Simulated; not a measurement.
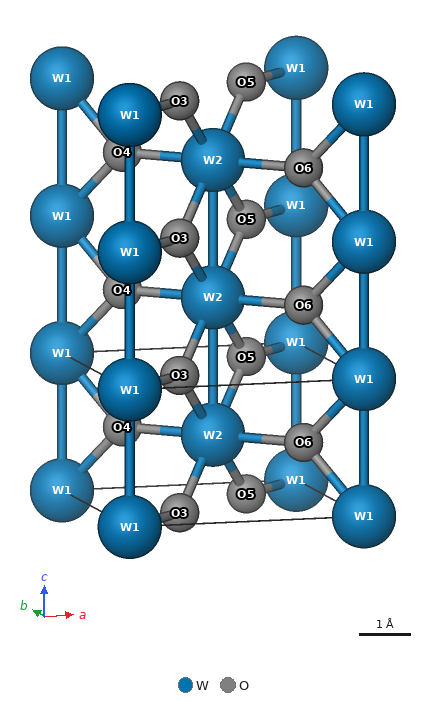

The structure as given in the input (ball-and-stick view of the cell of the calculation, repeated 1 × 1 × 3, seen slightly off an axis; atoms are numbered from 1 in the order of the input). An atom can appear more than once, as a periodic image.

Run report: WO2, single-point calculation (part 1 of 2)

System: WO2 (P4₂/mnm, 6 atoms in the cell).
Method: DFT PBE+U, scalar-relativistic, plane waves, PAW, Ueff = 1 eV on W atom 1 d; Ueff = 1 eV on W atom 2 d, spin-polarised.

The structure derives from an entry of the Crystallography Open Database. It belongs to a series of runs on one base structure; here: random orbitals: harmonics, high filling. Figures and captions count atoms from 1; the log counts them from 0 in places.

Input file:
```yaml
crystal:
  lattice:
    - [4.8600002, 0.0, 0.0]
    - [0.0, 4.8600002, 0.0]
    - [0.0, 0.0, 2.77000011]
  atoms:
    - { symbol: W, position: [0.0, 0.0, 0.0], spin: 2.0 }
    - { symbol: W, position: [0.5, 0.5, 0.5], spin: -2.0 }
    - { symbol: O, position: [0.3, 0.3, 0.0] }
    - { symbol: O, position: [0.2, 0.8, 0.5] }
    - { symbol: O, position: [0.7, 0.7, 0.0] }
    - { symbol: O, position: [0.8, 0.2, 0.5] }
basis:
  ecutwfc: 420
  ecutrho_ratio: 4
kpoints:
  mp_grid: { grid: [4, 4, 7] }
hamiltonian:
  xc: pbe
  hubbard:
    sites:
      - { site: 0, l: d, u_eff: 1.0, starting_ns: [{ spin: up, occupation_matrix: s0up }, { spin: down, occupation_matrix: s0down }] }
      - { site: 1, l: d, u_eff: 1.0, starting_ns: [{ spin: up, occupation_matrix: s1up }, { spin: down, occupation_matrix: s1down }] }
    occupation_matrices:
      s0up:
        matrix:
          - [0.02, 0.0, 0.0, 0.0, 0.0]
          - [0.0, 0.97, 0.0, 0.0, 0.0]
          - [0.0, 0.0, 0.02, 0.0, 0.0]
          - [0.0, 0.0, 0.0, 0.02, 0.0]
          - [0.0, 0.0, 0.0, 0.0, 0.97]
      s0down:
        matrix:
          - [0.02, 0.0, 0.0, 0.0, 0.0]
          - [0.0, 0.02, 0.0, 0.0, 0.0]
          - [0.0, 0.0, 0.02, 0.0, 0.0]
          - [0.0, 0.0, 0.0, 0.02, 0.0]
          - [0.0, 0.0, 0.0, 0.0, 0.02]
      s1up:
        matrix:
          - [0.02, 0.0, 0.0, 0.0, 0.0]
          - [0.0, 0.02, 0.0, 0.0, 0.0]
          - [0.0, 0.0, 0.02, 0.0, 0.0]
          - [0.0, 0.0, 0.0, 0.02, 0.0]
          - [0.0, 0.0, 0.0, 0.0, 0.02]
      s1down:
        matrix:
          - [0.97, 0.0, 0.0, 0.0, 0.0]
          - [0.0, 0.02, 0.0, 0.0, 0.0]
          - [0.0, 0.0, 0.97, 0.0, 0.0]
          - [0.0, 0.0, 0.0, 0.02, 0.0]
          - [0.0, 0.0, 0.0, 0.0, 0.02]
    ns_hold: { iters: 12 }
scf:
  occupations: { method: gaussian, width: 0.05 }
  lower_state_search: "off"
  max_iter: 150
output:
  forces: true
  stress: true
  eigenvalues: true
  populations: true
  hubbard: { sites: [{ site: 0, l: d }, { site: 1, l: d }] }
  write_density: true
  write_potential: true
  elf: true
  volumetric_format: npy
magnetization:
  spin_polarized: true
```

Launched with:
```bash
dft run input.yaml --threads 4 --pin off --max-ram 6144MiB --backend cpu --events-out ev --progress --plain --runs-dir out
```

What the program printed:
```
Warning: crystal.symmetry: narrowed to the stabiliser of the occupation matrices — unitary ops 8 → 4, anti-unitary 8 → 0; lowered by the specified shells (site 0, l: d), (site 1, l: d); largest admitted image defect 4.4e-16, smallest excluded 9.5e-1 — at a splitting's scale: the group the occupation matrices' own texture admits
W: projections on atomic orbitals take those of the free atom [Kr 4d10 4f14] 5s2 5p6 5d4 6s2, of charge +0.00 (hamiltonian.pseudopotentials.projection_atoms); the dataset's partial waves leave at most 6.5e-5 of an orbital's norm unspanned inside its sphere
O: projections on atomic orbitals take those of the free atom [He] 2s2 2p4, of charge +0.00 (hamiltonian.pseudopotentials.projection_atoms); the dataset's partial waves leave at most 1.9e-8 of an orbital's norm unspanned inside its sphere
Engine: dft, aarch64-unknown-linux-gnu
Pseudopotentials: kind: paw
Pseudopotential: W, paw, valence charge 14, recommended cutoff 420 eV (normal), W.paw
Pseudopotential: O, paw, valence charge 6, recommended cutoff 420 eV (normal), O.paw
Functional definition: PBE
  parameter kappa = 0.804
  parameter beta = 0.06672455060314922
  exchange = pbe_x(kappa = kappa, mu = beta*pi^2/3)
  correlation = pbe_c(beta = beta)
Crystal: 6 atoms, lattice volume = 65.426 Å³
Basis set: ecut = 420 eV, 1293 PW (Γ), exchange–correlation on 72×72×40 points (8 copies of the dense FFT grid, shifted against one another)
Bands: 34, of which v1, the nominal top of the filled ones, is band 26 counted from 1 (25 counted from 0)
Symmetry: 4 space group operations
k-points: 40 of 112
Non-local potential: W, projectors of the file, l = 0: 3, l = 1: 2, l = 2: 2, l = 3: 1
Non-local potential: O, projectors of the file, l = 0: 2, l = 1: 2, l = 2: 1
PAW form: soft (Blöchl's): semilocal exchange-correlation on the pseudo side does not see the compensation charge
PAW one-centre angular grid: W, 590 points (default); XC on 64 Gauss nodes
PAW one-centre angular grid: O, 110 points (default); XC on 64 Gauss nodes
Initial density: superposition of atomic densities (chi_scale 0.1, normalization cell, long waves kept (reshape's long-wave potential 0.00 eV rms))
Starting moments: Σ|m| = 4 μB on 2 of 6 sites
Initial wavefunctions: pseudopotential atomic-orbital guess
Functional: x = pbe(κ = 0.804, μ = 0.2195149727645171), c = pbe(β = 0.06672455060314922)
SCF iter   1: F=—  HF=-23037.526551 eV  |F-HF|=—  |Δ(HF+E_count)|=         —  Δρ=8.62e-2 (↑8.62e-2 ↓8.52e-2)  dr2=1.13e1  dr2_m=1.79e0  M=-0.197 μB ∫|m|=1.619 μB  β_m=0.30  ethr=3.10e-3  ⟨swp⟩=6.0  Hψ=11562  notcnv=0  defer=2
preconditioner: auto → Kerker (q_TF=auto, 2.626 Å⁻¹)  [metal: Δε(μ)=0.022 eV  Ē_g=13.829 eV  σ=0.050 eV  W_gap=0.24  n_scr=22 (ndim 8)  ℏωp=27.5 eV  f_vac=0.000  D(μ)=4.46/eV (n_scr^D=46)]
spin=Collinear: Kerker preconditioning applied to the charge; magnetization (m = ρ↑ − ρ↓) channel mixes plain (no charge-response kernel on spin).
SCF iter   2: F=—  HF=-23035.563167 eV  |F-HF|=—  |Δ(HF+E_count)|=    1.96e0  Δρ=5.07e-2 (↑5.02e-2 ↓5.07e-2)  dr2=2.65e0  dr2_m=9.09e-1  M=-0.120 μB ∫|m|=1.551 μB  β_m=0.30  ethr=3.10e-3  ⟨swp⟩=2.2  Hψ=5106  notcnv=0  defer=205
SCF iter   3: F=—  HF=-23035.181998 eV  |F-HF|=—  |Δ(HF+E_count)|=   3.81e-1  Δρ=3.28e-2 (↑3.23e-2 ↓3.28e-2)  dr2=3.07e-1  dr2_m=4.70e-1  M=-0.104 μB ∫|m|=1.461 μB  β_m=0.30  ethr=3.10e-3  ⟨swp⟩=2.1  Hψ=4558  notcnv=0  defer=212
SCF iter   4: F=—  HF=-23035.259085 eV  |F-HF|=—  |Δ(HF+E_count)|=   7.71e-2  Δρ=2.16e-2 (↑2.16e-2 ↓2.05e-2)  dr2=8.78e-2  dr2_m=2.51e-1  M=-0.149 μB ∫|m|=1.405 μB  β_m=0.30  ethr=5.90e-4  ⟨swp⟩=2.8  Hψ=4830  notcnv=0  defer=212
SCF iter   5: F=—  HF=-23035.298966 eV  |F-HF|=—  |Δ(HF+E_count)|=   3.99e-2  Δρ=1.56e-2 (↑1.49e-2 ↓1.56e-2)  dr2=3.24e-2  dr2_m=1.34e-1  M=-0.092 μB ∫|m|=1.354 μB  β_m=0.30  ethr=1.69e-4  ⟨swp⟩=2.1  Hψ=4393  notcnv=0  defer=212
SCF iter   6: F=—  HF=-23035.319427 eV  |F-HF|=—  |Δ(HF+E_count)|=   2.05e-2  Δρ=1.13e-2 (↑1.11e-2 ↓1.13e-2)  dr2=9.32e-3  dr2_m=7.31e-2  M=-0.103 μB ∫|m|=1.312 μB  β_m=0.30  ethr=6.23e-5  ⟨swp⟩=2.0  Hψ=3818  notcnv=0  defer=214
SCF iter   7: F=—  HF=-23035.334704 eV  |F-HF|=—  |Δ(HF+E_count)|=   1.53e-2  Δρ=8.33e-3 (↑8.33e-3 ↓8.18e-3)  dr2=9.44e-4  dr2_m=4.06e-2  M=-0.108 μB ∫|m|=1.275 μB  β_m=0.30  ethr=1.79e-5  ⟨swp⟩=2.0  Hψ=4762  notcnv=0  defer=214
Mixer restart at iter 7: flushing history
spin-set hold released at iteration 7 (site moments contracting): the magnetisation degrees of freedom join the quasi-Newton model from the next iteration; the mixer history was flushed
SCF iter   8: F=—  HF=-23035.341952 eV  |F-HF|=—  |Δ(HF+E_count)|=   7.25e-3  Δρ=6.15e-3 (↑6.15e-3 ↓6.14e-3)  dr2=6.12e-4  dr2_m=2.25e-2  M=-0.105 μB ∫|m|=1.248 μB  β_m=0.65  ethr=1.82e-6  ⟨swp⟩=2.1  Hψ=3644  notcnv=0  defer=214
SCF iter   9: F=—  HF=-23035.352267 eV  |F-HF|=—  |Δ(HF+E_count)|=   1.03e-2  Δρ=8.96e-4 (↑8.96e-4 ↓4.50e-4)  dr2=5.85e-4  dr2_m=2.30e-4  M=-0.113 μB ∫|m|=1.154 μB  β_m=0.78  ethr=1.18e-6  ⟨swp⟩=2.8  Hψ=5239  notcnv=0  defer=214
SCF iter  10: F=—  HF=-23035.352526 eV  |F-HF|=—  |Δ(HF+E_count)|=   2.59e-4  Δρ=5.16e-4 (↑3.18e-4 ↓5.16e-4)  dr2=1.58e-4  dr2_m=9.26e-5  M=-0.103 μB ∫|m|=1.139 μB  β_m=0.89  ethr=1.13e-6  ⟨swp⟩=1.6  Hψ=3042  notcnv=0  defer=214
SCF iter  11: F=—  HF=-23035.352712 eV  |F-HF|=—  |Δ(HF+E_count)|=   1.86e-4  Δρ=2.76e-4 (↑2.76e-4 ↓2.01e-4)  dr2=2.47e-5  dr2_m=2.97e-5  M=-0.106 μB ∫|m|=1.123 μB  β_m=0.95  ethr=3.03e-7  ⟨swp⟩=2.2  Hψ=4010  notcnv=0  defer=214
SCF iter  12: F=—  HF=-23035.352786 eV  |F-HF|=—  |Δ(HF+E_count)|=   7.42e-5  Δρ=1.48e-4 (↑1.34e-4 ↓1.48e-4)  dr2=2.24e-5  dr2_m=5.58e-6  M=-0.101 μB ∫|m|=1.110 μB  β_m=0.84  ethr=4.74e-8  ⟨swp⟩=2.1  Hψ=4650  notcnv=0  defer=214
SCF iter  13: F=—  HF=-23035.352793 eV  |F-HF|=—  |Δ(HF+E_count)|=   6.95e-6  Δρ=7.94e-5 (↑6.35e-5 ↓7.94e-5)  dr2=4.70e-6  dr2_m=2.63e-6  M=-0.099 μB ∫|m|=1.105 μB  β_m=0.84  ethr=4.30e-8  ⟨swp⟩=2.0  Hψ=3904  notcnv=0  defer=214
Mixer restart at iter 13: flushing history
SCF iter  14: F=—  HF=-23035.355458 eV  |F-HF|=—  |Δ(HF+E_count)|=         —  Δρ=1.04e-4 (↑8.69e-5 ↓1.04e-4)  dr2=1.61e-5  dr2_m=3.20e-6  M=-0.098 μB ∫|m|=1.103 μB  β_m=0.84  ethr=9.04e-9  ⟨swp⟩=2.0  Hψ=3814  notcnv=0  defer=214
SCF iter  15: F=—  HF=-23037.050209 eV  |F-HF|=—  |Δ(HF+E_count)|=    1.69e0  Δρ=6.63e-3 (↑5.55e-3 ↓6.63e-3)  dr2=3.90e-2  dr2_m=9.54e-3  M=-0.026 μB ∫|m|=0.922 μB  β_m=0.11  ethr=9.04e-9  ⟨swp⟩=5.7  Hψ=9609  notcnv=0  defer=214
SCF iter  16: F=—  HF=-23037.066947 eV  |F-HF|=—  |Δ(HF+E_count)|=   1.67e-2  Δρ=5.88e-3 (↑5.04e-3 ↓5.88e-3)  dr2=2.81e-2  dr2_m=8.24e-3  M=-0.025 μB ∫|m|=0.910 μB  β_m=0.18  ethr=9.04e-9  ⟨swp⟩=3.3  Hψ=7510  notcnv=0  defer=206
SCF iter  17: F=—  HF=-23037.087327 eV  |F-HF|=—  |Δ(HF+E_count)|=   2.04e-2  Δρ=4.27e-3 (↑3.84e-3 ↓4.27e-3)  dr2=1.45e-2  dr2_m=4.76e-3  M=-0.020 μB ∫|m|=0.880 μB  β_m=0.33  ethr=9.04e-9  ⟨swp⟩=4.0  Hψ=7801  notcnv=0  defer=206
SCF iter  18: F=—  HF=-23037.125402 eV  |F-HF|=—  |Δ(HF+E_count)|=   3.81e-2  Δρ=2.59e-3 (↑2.59e-3 ↓2.44e-3)  dr2=3.86e-3  dr2_m=2.09e-3  M=-0.012 μB ∫|m|=0.832 μB  β_m=0.83  ethr=9.04e-9  ⟨swp⟩=4.7  Hψ=8699  notcnv=0  defer=206
SCF iter  19: F=—  HF=-23037.147200 eV  |F-HF|=—  |Δ(HF+E_count)|=   2.18e-2  Δρ=5.86e-4 (↑5.86e-4 ↓4.36e-4)  dr2=1.34e-4  dr2_m=1.23e-4  M=0.002 μB ∫|m|=0.739 μB  β_m=0.92  ethr=9.04e-9  ⟨swp⟩=4.9  Hψ=8715  notcnv=0  defer=206
SCF iter  20: F=—  HF=-23037.147442 eV  |F-HF|=—  |Δ(HF+E_count)|=   2.43e-4  Δρ=3.75e-4 (↑2.29e-4 ↓3.75e-4)  dr2=5.32e-5  dr2_m=4.87e-5  M=0.002 μB ∫|m|=0.723 μB  β_m=0.96  ethr=9.04e-9  ⟨swp⟩=3.0  Hψ=5874  notcnv=0  defer=206
SCF iter  21: F=—  HF=-23037.147550 eV  |F-HF|=—  |Δ(HF+E_count)|=   1.07e-4  Δρ=2.50e-4 (↑2.50e-4 ↓1.08e-4)  dr2=4.25e-5  dr2_m=1.77e-5  M=0.000 μB ∫|m|=0.710 μB  β_m=0.98  ethr=9.04e-9  ⟨swp⟩=3.0  Hψ=5256  notcnv=0  defer=206
SCF iter  22: F=—  HF=-23037.147598 eV  |F-HF|=—  |Δ(HF+E_count)|=   4.86e-5  Δρ=6.06e-5 (↑5.61e-5 ↓6.06e-5)  dr2=1.08e-6  dr2_m=1.65e-6  M=0.000 μB ∫|m|=0.696 μB  β_m=0.99  ethr=9.04e-9  ⟨swp⟩=2.5  Hψ=5052  notcnv=0  defer=206
SCF iter  23: F=—  HF=-23037.147604 eV  |F-HF|=—  |Δ(HF+E_count)|=   5.31e-6  Δρ=1.82e-5 (↑1.58e-5 ↓1.82e-5)  dr2=3.70e-7  dr2_m=4.28e-8  M=0.000 μB ∫|m|=0.691 μB  β_m=0.99  ethr=2.07e-9  ⟨swp⟩=2.4  Hψ=4641  notcnv=0  defer=206
SCF iter  24: F=—  HF=-23037.147604 eV  |F-HF|=—  |Δ(HF+E_count)|=   1.04e-7  Δρ=1.03e-5 (↑1.03e-5 ↓8.74e-6)  dr2=1.67e-7  dr2_m=6.88e-9  M=-0.000 μB ∫|m|=0.690 μB  β_m=0.90  ethr=7.12e-10  ⟨swp⟩=2.0  Hψ=3950  notcnv=0  defer=206
iter 25 did not close the SCF: its close was put off for a magnetic moment that had not settled (scf_convergence_deferred on its scf_iter line)
SCF iter  25: F=-23037.147604 eV  HF=-23037.147604 eV  |F-HF|=1.22e-8  |Δ(HF+E_count)|=   5.54e-9  Δρ=3.58e-6 (↑3.26e-6 ↓3.58e-6)  dr2=2.07e-8  dr2_m=1.73e-9  M=-0.000 μB ∫|m|=0.690 μB  β_m=0.95  ethr=1.92e-10  ⟨swp⟩=14.8  Hψ=18000  notcnv=0
iter 26 did not close the SCF: its close was put off for a magnetic moment that had not settled (scf_convergence_deferred on its scf_iter line)
SCF iter  26: F=-23037.147604 eV  HF=-23037.147604 eV  |F-HF|=3.71e-10  |Δ(HF+E_count)|=   3.48e-9  Δρ=1.09e-6 (↑9.38e-7 ↓1.09e-6)  dr2=1.45e-9  dr2_m=3.06e-10  M=-0.000 μB ∫|m|=0.690 μB  β_m=0.97  ethr=3.98e-11  ⟨swp⟩=6.2  Hψ=15566  notcnv=0
SCF iter  27: F=-23037.147604 eV  HF=-23037.147604 eV  |F-HF|=2.55e-11  |Δ(HF+E_count)|=   1.13e-9  Δρ=2.86e-7 (↑2.44e-7 ↓2.86e-7)  dr2=1.02e-10  dr2_m=3.13e-11  M=-0.000 μB ∫|m|=0.690 μB  ethr=2.79e-12  ⟨swp⟩=5.4  Hψ=14333  notcnv=0
WARN: hamiltonian.hubbard: on 4 of 4 specified blocks the occupation matrix of this SCF's result fails the test of the specified filling. At site 0 ↑ (sites count from 0 in the list of atoms of the cell that this SCF solves) the least filled combination of the orbitals specified full has occupation 0.391, and the fullest combination of the orbitals specified empty has occupation 0.536; the filling counts as kept where the first is at least 0.75 and exceeds the second by more than 0.25. The same holds at site 0 ↓, site 1 ↑, site 1 ↓. The state of this SCF's result may not hold the specified filling, though these bounds can also misjudge a state that does. This warning does not say which state is lower in energy, or whether the specified filling is a self-consistent state at all; see hamiltonian.hubbard.sites[].starting_ns, Limitations, and scf.initial_density.shell_occupations in the input reference
SCF 1 converged in 27 iterations: F = -23037.147604 eV  dr2 = 1.02e-10
  greatest PAW one-centre occupation: 1.000 electrons in one spin orbital (limit 2), on the W atom at site 0 (counted from 0), in its partial waves of l = 0
```

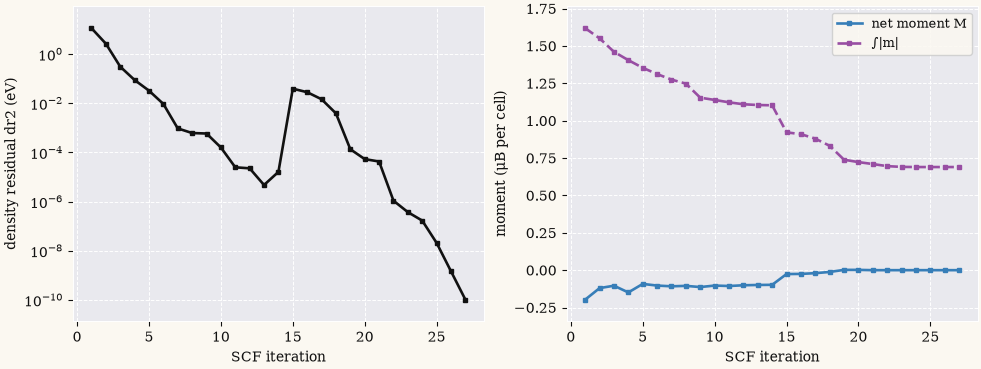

Convergence of the self-consistent field: density residual dr2 and magnetic moment against the SCF iteration. The residual falls unevenly and jumps up by a factor of two or more 2 times on the way down. The net moment goes from −0.2 to 0.0 μB per cell.

Timing: the run behind this (6 atoms in its input) took 10 s of wall time on 4 threads of Arm Neoverse V1, with a peak memory of 0.52 GiB. The host was shared with other jobs. The program was a development build.
